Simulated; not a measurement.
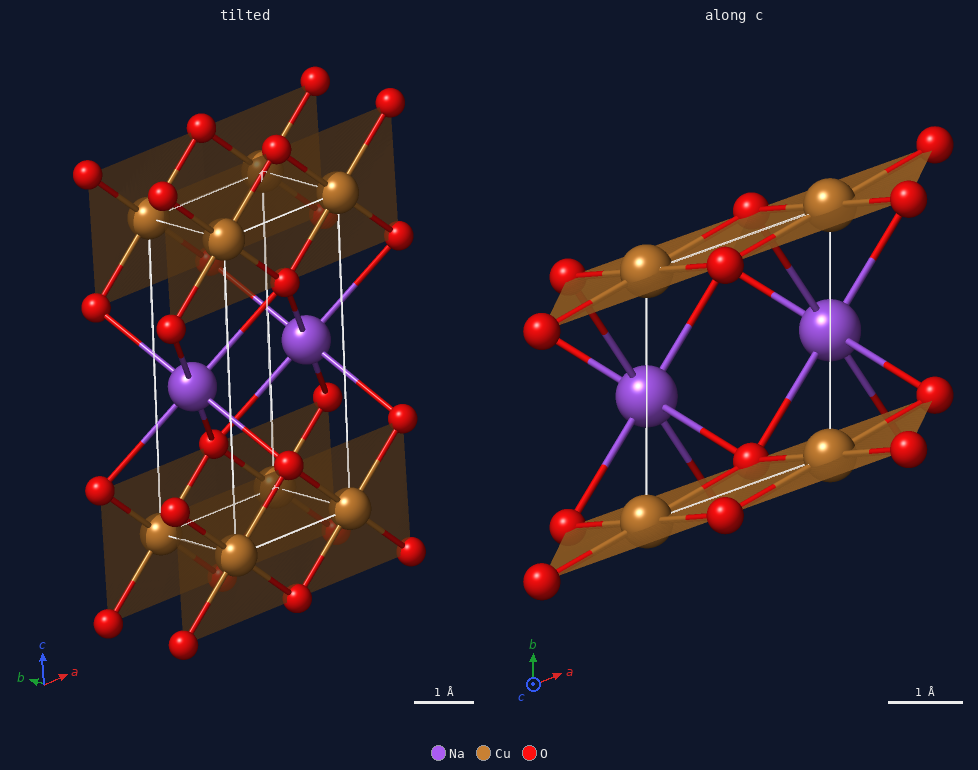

Polyhedral representation of a periodic structure, projected slightly off an axis and along the c axis. One conventional unit cell is framed, with atoms on its boundary repeated. Some atoms of the next cells are drawn as well.

NaCuO$_{2}$, space group P-1 (No. 2), a = 2.730 Å, b = 3.411 Å, c = 5.396 Å, α = 84.05°, β = 75.40°, γ = 69.36°. Origin of the cell: a structure listed in the Materials Project. The cell was then strained or its atoms displaced on purpose. An electronic-structure calculation with the program was run on it.

This one geometry was computed with an electronic-structure code (DFT, plane waves, PAW) at three levels of theory: PBE, r2SCAN and HSE06. It was relaxed with r2SCAN and then strained.

Q: Which level gives the highest pressure at this volume, and what does that say about its equilibrium volume?

A: Highest: PBE (5.8 GPa), which points to the largest equilibrium volume. Lowest, with the smallest volume: r2SCAN (0.1 GPa) and HSE06 (-0.3 GPa). Levels within 0.5 GPa of each other can't be told apart.

Q: How does the band gap change with the level of theory?

A: PBE: a gap of 0.50 eV, indirect; r2SCAN: a gap of 0.86 eV, indirect; HSE06: a gap of 2.51 eV, indirect.

Q: Collect the results in a table.

A:
| level | cutoff (eV) | k-mesh of the run's cell | gap (eV) | pressure (GPa) |
| --- | --- | --- | --- | --- |
| PBE | 420 | 10×10×6 | 0.50 | 5.8 |
| r2SCAN | 500 | 10×10×6 | 0.86 | 0.1 |
| HSE06 | 420 | 8×8×4 | 2.51 | -0.3 |

Gaps are taken on the k-mesh, the band path or extra points of each run.

Wall-clock times with 4 atoms in the input: PBE single point, 5.4 s; r2SCAN single point, 11 s; HSE06 single point, 1.9 min. They ran on 4 threads of Arm Neoverse V2. Launch command: `dft run input.yaml --threads 4 --pin off --max-ram 4608MiB --backend cpu --events-out ev --progress --plain --runs-dir out`. Each time covers all that its run computed. The hosts were shared, and the program was a development build.
